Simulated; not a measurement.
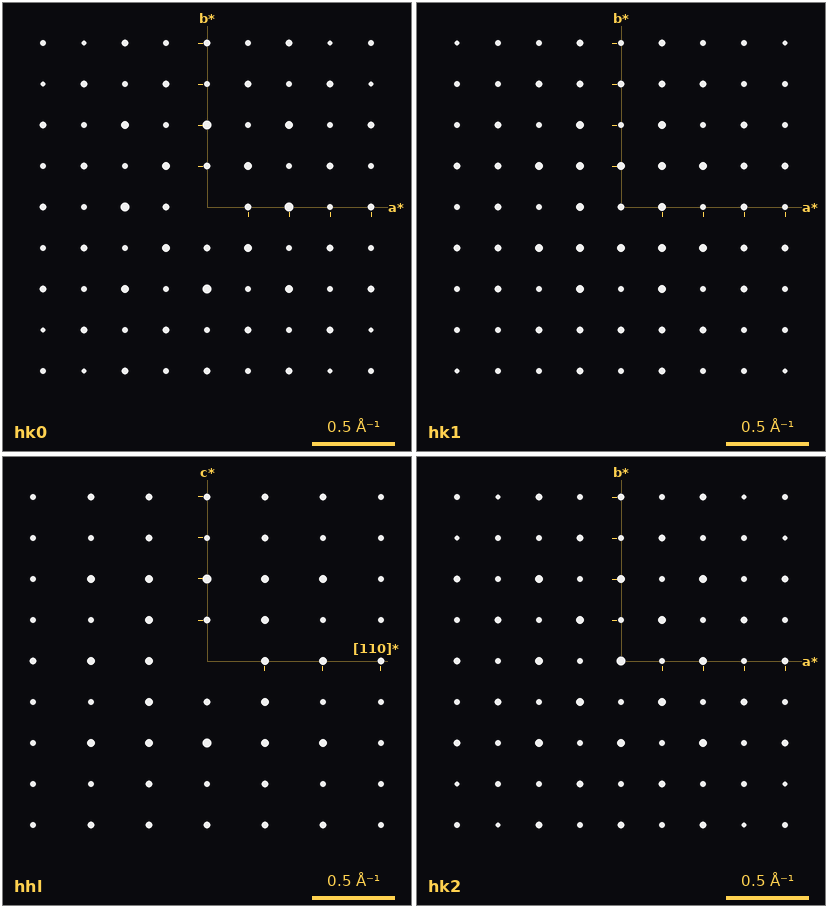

Simulated precession-type sections (X-rays; kinematic intensities, B = 0.5 Å²). The ticks mark integer indices of the conventional cell.

Question: Read the reciprocal cell and give the direct cell.

Answer: a* = 0.251, b* = 0.251, c* = 0.251 Å⁻¹; the cell is cubic with a = 3.98 Å.

Question: Which reflection conditions do the layers show?

Answer: Reflections are present only under these conditions. hkl: no condition; hk0: no condition; hhl: no condition; h00: no condition. The lattice is primitive (P).

Question: Which space groups fit?

Answer: The intensities have Laue symmetry m-3m (the hk0 layer shows 4mm, hk1 shows 4mm). With these conditions the candidates are P432 (No. 207), P-43m (No. 215), Pm-3m (No. 221). Diffraction geometry alone does not choose among them; the structure has Pm-3m. The compound is TiPbO3. Structure: the end point of a relaxation (final pressure about -1.5 GPa) with DFT, PAW plane waves, pbe+U.

Timing: the run behind this (10 atoms in its input) took 33 s of wall time on 2 threads of Intel Xeon Platinum 8488C (Sapphire Rapids). The host was shared, so the time is rough. The program was a development build.
